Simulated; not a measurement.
# Calculations on YGa2

Part 1: Relaxation

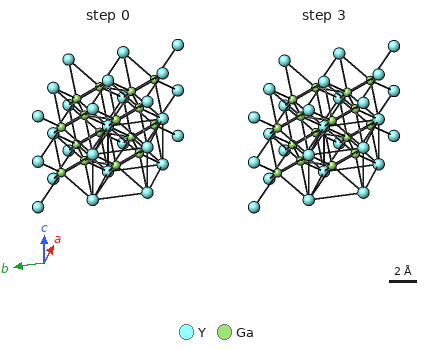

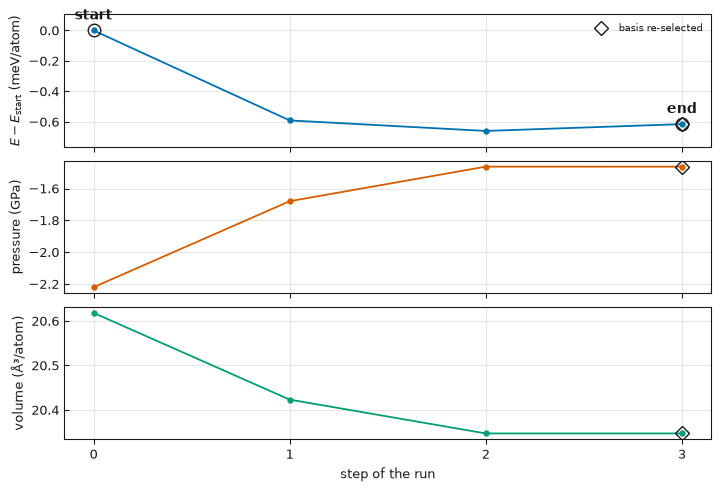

First and last geometry of a relaxation of crystalline YGa2 (set up in P6/mmm), with the history of the run. A ball-and-stick model of the cell of the calculation, repeated 2 × 2 × 2 with one cell outlined, seen from a free direction.

Case: biaxial strain in the a-b plane of +1.5 %; c and atoms relaxed.

Theory: DFT PBEsol, scalar-relativistic, plane waves, PAW.

The input:
```yaml
crystal:
  lattice:
    - [4.2281096891, 0.0, 0.0]
    - [-2.1140548446, 3.6616504008, 0.0]
    - [0.0, 0.0, 3.9953034749]
  atoms:
    - { symbol: "Y", position: [0.0, 0.0, 0.0] }
    - { symbol: Ga, position: [0.3333333333, 0.6666666667, 0.5] }
    - { symbol: Ga, position: [0.6666666667, 0.3333333333, 0.5] }
basis:
  ecutwfc: 420
kpoints:
  mp_grid: { grid: [12, 12, 10] }
hamiltonian:
  xc: pbesol
scf:
  occupations: { method: gaussian, width: 0.1 }
output:
  forces: true
  stress: true
  eigenvalues: true
relax:
  adjacent_minimum: "off"
  f_tol: 0.008
  max_steps: 40
  cell: { stress_tol: 0.05, fix: [a, b, gamma] }
```

Q: What do the curves and the structures tell?

A: It converged. No atom moves by more than 0.005 Å relative to the cell. The drawn cell changes as follows: a = b unchanged at 4.228 Å, c 3.995 → 3.943 Å (−1.3 %); the volume changes by −1.3 %. Near-neighbour distances that change, for instance: Y1–Ga2 3.154 → 3.138 Å. The space group stays P6/mmm (No. 191). The energy falls by 0.6 meV per atom in 2 accepted moves (3 points after the start). All forces vanish by symmetry, so only the cell relaxes. The pressure goes from −2.22 to −1.46 GPa. At 1 point the geometry stayed and the basis and grid were re-selected for the new cell (energy shift of less than 0.05 meV per atom at most each time). The run took roughly 70 core-seconds on a shared host.

Part 2: Relaxation

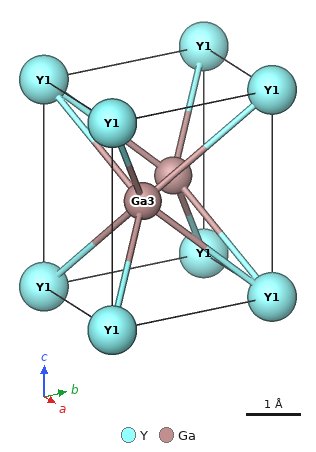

A crystal of YGa2 (set up in P6/mmm), before the relaxation. A ball-and-stick model of the cell of the calculation, seen slightly off an axis.

Case: biaxial strain in the a-b plane of +4.5 %; c and atoms relaxed.

Level of theory: DFT PBEsol, scalar-relativistic, plane waves, PAW.

Input file:
```yaml
crystal:
  lattice:
    - [4.3530784484, 0.0, 0.0]
    - [-2.1765392242, 3.769876521, 0.0]
    - [0.0, 0.0, 3.9227348951]
  atoms:
    - { symbol: "Y", position: [0.0, 0.0, 0.0] }
    - { symbol: Ga, position: [0.3333333333, 0.6666666667, 0.5] }
    - { symbol: Ga, position: [0.6666666667, 0.3333333333, 0.5] }
basis:
  ecutwfc: 420
kpoints:
  mp_grid: { grid: [12, 12, 10] }
hamiltonian:
  xc: pbesol
scf:
  occupations: { method: gaussian, width: 0.1 }
output:
  forces: true
  stress: true
  eigenvalues: true
relax:
  adjacent_minimum: "off"
  f_tol: 0.008
  max_steps: 40
  cell: { stress_tol: 0.05, fix: [a, b, gamma] }
```

**What does the optimiser find from here?**

The energy falls by 57.0 meV per cell of the calculation in 2 accepted moves (3 points after the start). All forces vanish by symmetry, so only the cell relaxes. The pressure goes from −5.74 to −1.10 GPa. The SCF was repeated once at an unchanged geometry on a basis and grid sized afresh for the cell, which shifted the energy by 0.8 meV per cell of the calculation at most. No atom moves by more than 0.005 Å relative to the cell. The volume changes by −8.1 %, with a = b unchanged at 4.353 Å, c 3.923 → 3.604 Å (−8.1 %). Near-neighbour distances that change, for instance: Y1–Ga2 3.188 → 3.093 Å. The space group stays P6/mmm (No. 191).

History of the run:

```
step  E − E(0), meV/atom  pressure, GPa  volume, Å³/atom                      note
   0                0.00          -5.74           21.458                          
   1              -15.22          -3.34           20.464                          
   2              -19.27          -1.10           19.716                          
   3              -18.99          -1.10           19.716  same geometry, new basis
```

After the run, drawn alike:

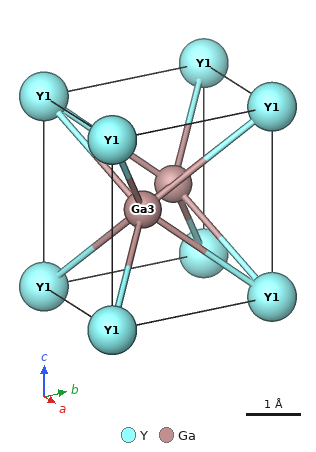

Part 3: A change

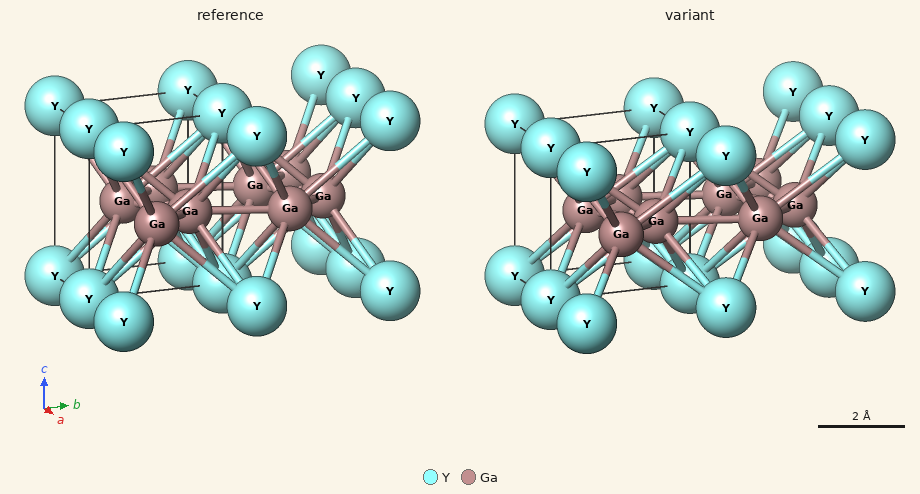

Left: a crystal of YGa2 (set up in P6/mmm). Right: the same structure after one change, at the same scale. Style: ball-and-stick. Shown: the cell of the calculation, repeated 2 × 2 × 1 with one cell outlined, slightly off an axis.

Theory: DFT PBEsol, scalar-relativistic, plane waves, PAW. (plane-wave cutoff 420 eV; k-point mesh 12 × 12 × 10; occupations gaussian; smearing width 0.1 eV; no spin polarisation)

Q: Which change leads from the left to the right?

A: Biaxial strain in the a–b plane, +4.5 %, is applied. The c axis and the atoms are relaxed.

Q: How do the computed properties respond?

A: Energy change: +20.0 meV per atom. The pressure goes from 0.0 to −1.1 GPa. The principal stresses (compression positive) are 0.0 GPa along c and −1.6 GPa across it. The volume changes by −2.4 %, with a = b 4.166 → 4.353 Å (+4.5 %), c 4.032 → 3.604 Å (−10.6 %). The atoms keep their places relative to the cell (all moves are under 0.005 Å). Near-neighbour distances before and after: Ga–Ga 2.405 → 2.513 Å, Ga–Y 3.138 → 3.093 Å. The space group stays P6/mmm (No. 191).
